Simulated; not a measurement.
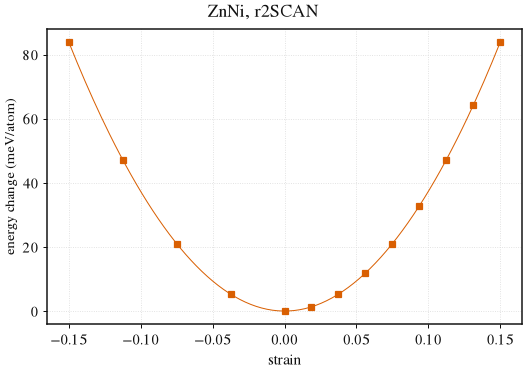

The picture above shows the energy change against strain for ZnNi, space group P4/mmm (No. 123).

Starting cell:
```
CELL_PARAMETERS angstrom
2.75418 0.00000 0.00000
0.00000 2.75418 0.00000
0.00000 0.00000 3.21400
ATOMIC_POSITIONS crystal
Zn 0.50000 0.50000 0.50000
Ni 0.00000 0.00000 0.00000
```

Method: homogeneous strain of a crystal along one Voigt pattern with engineering shear, fractional coordinates fixed, by plane-wave density functional theory with PAW datasets, free energies less that of the undisturbed cell, pressure positive in compression; scalar-relativistic. Level: r2SCAN, no spin polarisation.

```tsv
setting	value
wave cutoff	500 eV
k mesh	18×18×14
occupations	Gaussian
smearing width	0.15 eV
k shift	(0, 0, 0) (mesh steps)
start	as given
strain pattern	(0, 0, 0, 0, 1, 0) (xx yy zz yz xz xy with engineering shear)
```

The points at strain −0.1125, −0.0375, 0.075 and 0.15 follow from computed ones by symmetry.

From this curve and the settings, what does the calculation give for the tensile stress summed over the strain pattern and pressure at the same points?

The tensile stress summed over the strain pattern rises from −15.0 GPa at strain −0.1500 to 15.0 GPa at 0.1500, and changes sign near 0.000. The pressure goes from −3.826 GPa at strain −0.1500 to −3.826 GPa at 0.1500, not monotonically, with a low of −7.926 GPa at 0.0000.

```json
{"strain": "-0.1500", "tensile stress summed over the strain pattern (GPa)": "-15.0", "pressure (GPa)": "-3.826"}
{"strain": "-0.1125", "tensile stress summed over the strain pattern (GPa)": "-11.3", "pressure (GPa)": "-5.636"}
{"strain": "-0.0750", "tensile stress summed over the strain pattern (GPa)": "-7.6", "pressure (GPa)": "-6.914"}
{"strain": "-0.0375", "tensile stress summed over the strain pattern (GPa)": "-3.8", "pressure (GPa)": "-7.674"}
{"strain": "0.0000", "tensile stress summed over the strain pattern (GPa)": "0.0", "pressure (GPa)": "-7.926"}
{"strain": "0.0187", "tensile stress summed over the strain pattern (GPa)": "1.9", "pressure (GPa)": "-7.863"}
{"strain": "0.0375", "tensile stress summed over the strain pattern (GPa)": "3.8", "pressure (GPa)": "-7.674"}
{"strain": "0.0562", "tensile stress summed over the strain pattern (GPa)": "5.7", "pressure (GPa)": "-7.359"}
{"strain": "0.0750", "tensile stress summed over the strain pattern (GPa)": "7.6", "pressure (GPa)": "-6.914"}
{"strain": "0.0937", "tensile stress summed over the strain pattern (GPa)": "9.5", "pressure (GPa)": "-6.342"}
{"strain": "0.1125", "tensile stress summed over the strain pattern (GPa)": "11.3", "pressure (GPa)": "-5.636"}
{"strain": "0.1312", "tensile stress summed over the strain pattern (GPa)": "13.2", "pressure (GPa)": "-4.801"}
{"strain": "0.1500", "tensile stress summed over the strain pattern (GPa)": "15.0", "pressure (GPa)": "-3.826"}
```

Note: no spin polarisation, a magnetic state may lie lower; reference crystal is not relaxed.

Time and hardware: 9 of the runs behind this (r2SCAN single point; inputs of 2 atoms) took 39 to 82 s of wall time each (median 81 s), on one thread of Arm Neoverse V1 or Arm Neoverse V2. Launch command: `dft run input.yaml --threads 1 --pin off --max-ram 2560MiB --backend cpu --events-out ev --progress --plain --runs-dir out`. The hosts were shared, so the times are rough. The program was a development build.
